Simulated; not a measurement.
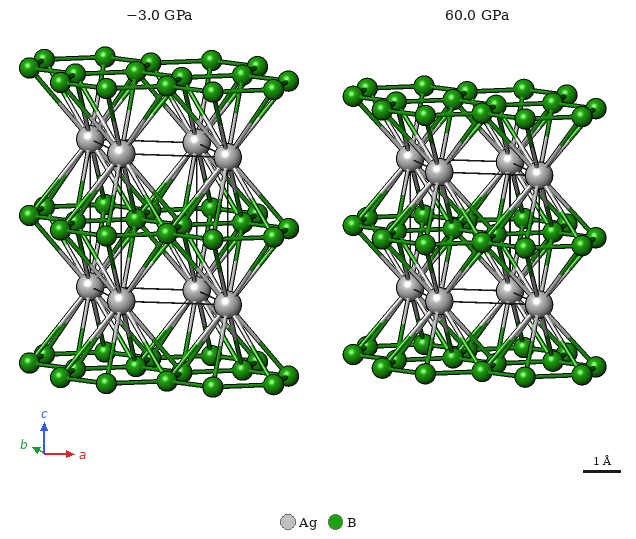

Solid AgB₂ (set up in P6/mmm), relaxed (cell and atoms) at several target pressures. The picture shows the first and the last member. The picture is a ball-and-stick view of the cell of the calculation, seen slightly off an axis.

Computed with an electronic-structure code: DFT r2SCAN, scalar-relativistic, plane waves, PAW. Settings: plane-wave cutoff 500 eV; k-point mesh 18 × 18 × 10 at −3.0 to 15.0, 18 × 18 × 12 at 30.0 and 60.0 GPa; occupations gaussian; smearing width 0.1 eV; no spin polarisation; cell and atoms relaxed; force threshold 0.008 eV/Å.

| pressure (GPa) | volume (Å³/atom) | a (Å) | c (Å) |
| --- | --- | --- | --- |
| −3.0 | 10.888 | 3.028 | 4.115 |
| 0.0 | 10.652 | 3.013 | 4.065 |
| 3.0 | 10.441 | 2.999 | 4.022 |
| 8.0 | ? | ? | ? |
| 15.0 | 9.780 | 2.952 | 3.887 |
| 30.0 | 9.180 | 2.908 | 3.761 |
| 60.0 | 8.372 | 2.838 | 3.601 |

**One row is withheld. What does the calculation give there?**

Murnaghan's form V = V₀(1 + B′P/B₀)^(−1/B′), with V₀ = 10.652 Å³ from the row at zero pressure, fits the other rows with B₀ = 146 GPa and B′ = 4.10 (largest miss 0.005 Å³). At 8.0 GPa it gives 10.652 × (1 + 4.10 × 8.0/146)^(−1/4.10) = 10.138 Å³ per atom. The calculation gives 10.139 Å³/atom (a = 2.978 Å, c = 3.959 Å). The estimate is 0.001 Å³/atom too low. From the first member to the last: Ag–B 2.700 → 2.435 Å, Ag–Ag 3.028 → 2.838 Å, B–B 1.748 → 1.638 Å.

The whole series:

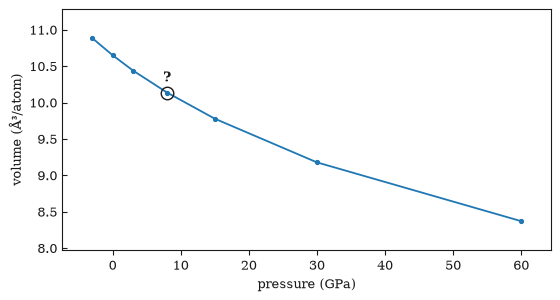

Time and hardware: 7 of the runs behind this (inputs of 3 atoms) took 40 to 54 s of wall time each (median 42 s), on one thread (processor not recorded). For example: r2SCAN cell relaxation, 41 s. The program was a development build.
